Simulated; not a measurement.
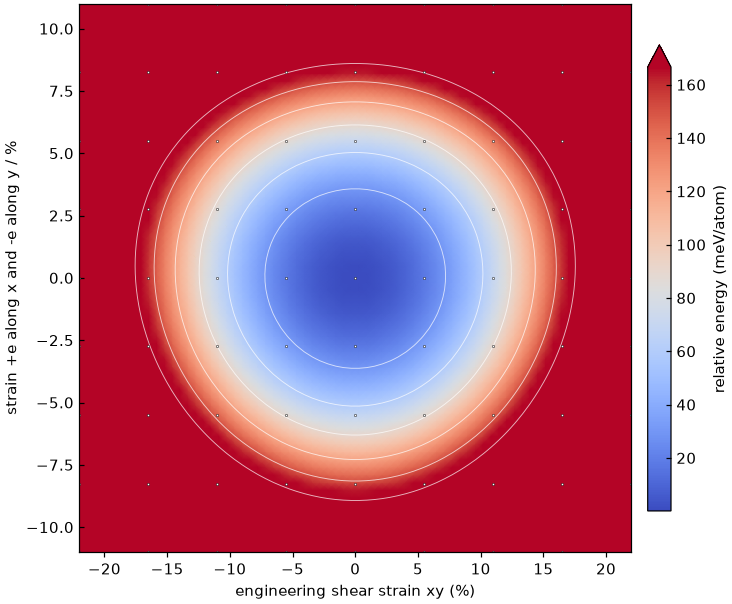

AlBO3 (R-3c, No. 167; 10 atoms in the cell). 
- The energy is mapped over two homogeneous strains (x along [1 0 0], y along [1 2 0], z along [0 0 1] of the conventional cell).
- Coordinates scanned: (1) engineering shear strain xy; (2) strain +e along x and -e along y.
- Nothing is relaxed (fractional coordinates fixed).
- Grid: 9 × 9 points; 45 points were computed and 36 follow by symmetry.
- Points are written as (first, second).
- All energies are given in meV/atom relative to the lowest grid point.
- These are results of DFT PBE, scalar-relativistic, plane waves, PAW, not measurements. Settings: cutoff 520 eV, k-mesh 6×6×6, gaussian smearing 0.05 eV, no spin polarisation.

In the figure: a smooth colour map with a few white contour lines, dots at the grid points, one colour for all values above the top of the scale. Between grid points the surface is interpolated.

### Where is the minimum, and how stiff is the crystal against these two strains (in GPa)?

The interpolated minimum is at 0.0 % and 0.0 %. Divided by the cell volume of 81.6 Å³, the second derivatives of the energy there are about 230 GPa along the first strain and 900 GPa along the second, with a cross term of about 0 GPa (clamped ions). Round the minimum the two coordinates are nearly uncoupled.

Cost: the run behind this (10 atoms in its input) took 6.8 min on 2 threads of Arm Neoverse V2. Command: `dft run input.yaml --threads 2 --pin off --max-ram 4096MiB --backend cpu --events-out ev --progress --plain --runs-dir out`. The host was shared, and the program was a development build.
